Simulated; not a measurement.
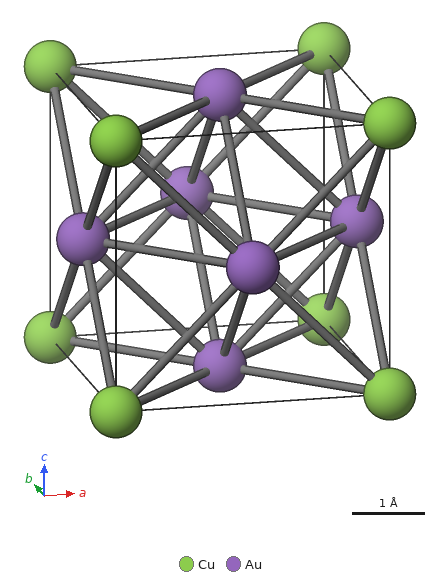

Phonons of a crystal of CuAu3, space group Pm-3m (No. 221), at the zone centre. Style: ball-and-stick. Shown: the cell of the calculation, slightly off an axis.

All numbers below come from DFT LDA, scalar-relativistic, plane waves, PAW.

Input
```yaml
crystal:
  lattice:
    - [3.9379714458, 0.0, 0.0]
    - [0.0, 3.9379714458, 0.0]
    - [0.0, 0.0, 3.9379714458]
  atoms:
    - { symbol: Cu, position: [0.0, 0.0, 0.0] }
    - { symbol: Au, position: [0.0, 0.5, 0.5] }
    - { symbol: Au, position: [0.5, 0.0, 0.5] }
    - { symbol: Au, position: [0.5, 0.5, 0.0] }
basis:
  ecutwfc: 420
kpoints:
  mp_grid: { grid: [10, 10, 10] }
hamiltonian:
  xc: lda
scf:
  occupations: { method: fermi_dirac, width: 0.15 }
output:
  eigenvalues: true
phonons:
  method: dfpt
  eigenvectors: true
```

Command:
```bash
dft run input.yaml --threads 1 --pin off --max-ram 3072MiB --backend cpu --events-out ev --progress --plain --runs-dir out
```

The frequencies depend somewhat on the k-mesh and the smearing.

Question: Give the spectrum at this point.

Answer: The calculation's cell holds 4 atoms, so there are 9 optical modes, in 3 levels. The optical modes span T₂u + 2T₁u. No level is unstable.

```csv
level,symmetry,frequency (cm⁻¹),activity
1,T₂u,89,silent
2,T₁u,116,infrared-active
3,T₁u,174,infrared-active
```

In this calculation the crystal has no gap, so free carriers would screen its infrared response.

The modes drawn as arrows (one member of each degenerate set):

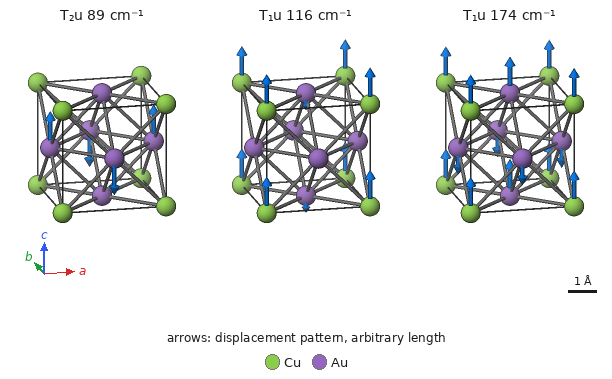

Run time: a run of the LDA phonon calculation behind this took 4.4 min on one thread of Arm Neoverse V2, with a peak memory of 1.8 GiB. The host was shared with other jobs. The program was a development build.
